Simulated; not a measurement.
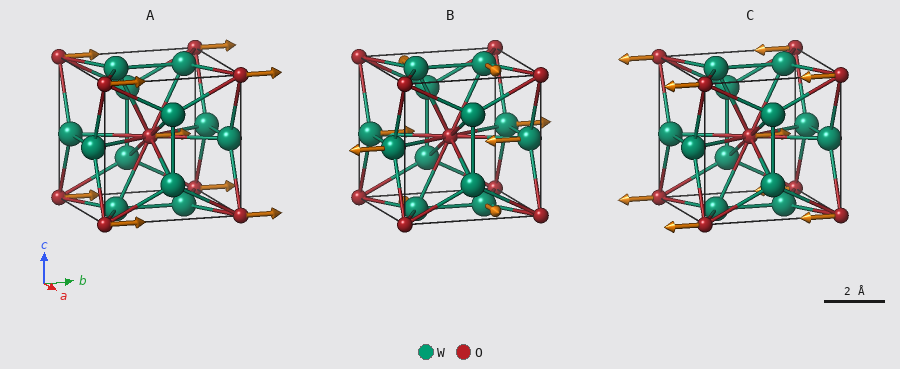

Modes of a crystal of W$_{3}$O, space group Pm-3n (No. 223), at the zone centre (one member of each degenerate set). Displacements are drawn as orange arrows; their common scale and sign are arbitrary. Style: ball-and-stick. Shown: the cell of the calculation, slightly off an axis.

All numbers below come from an electronic-structure code, DFT PBEsol, scalar-relativistic, plane waves, PAW.

> Give the symmetry species and the selection rules of each.

A is T₁u, infrared-active by symmetry (279i cm⁻¹). B is T₂g, Raman-active by symmetry (50i cm⁻¹). C is T₂u, silent by symmetry (neither infrared- nor Raman-active) (297i cm⁻¹). The crystal has a centre of inversion, so no mode is both. In a metal the free carriers screen the infrared response.

The PBEsol phonon run behind this took 95 s of wall time on 2 threads of Intel Xeon at 2.7 GHz, with a peak memory of 1.3 GiB. The host was shared, so the time is rough. The program was a development build.
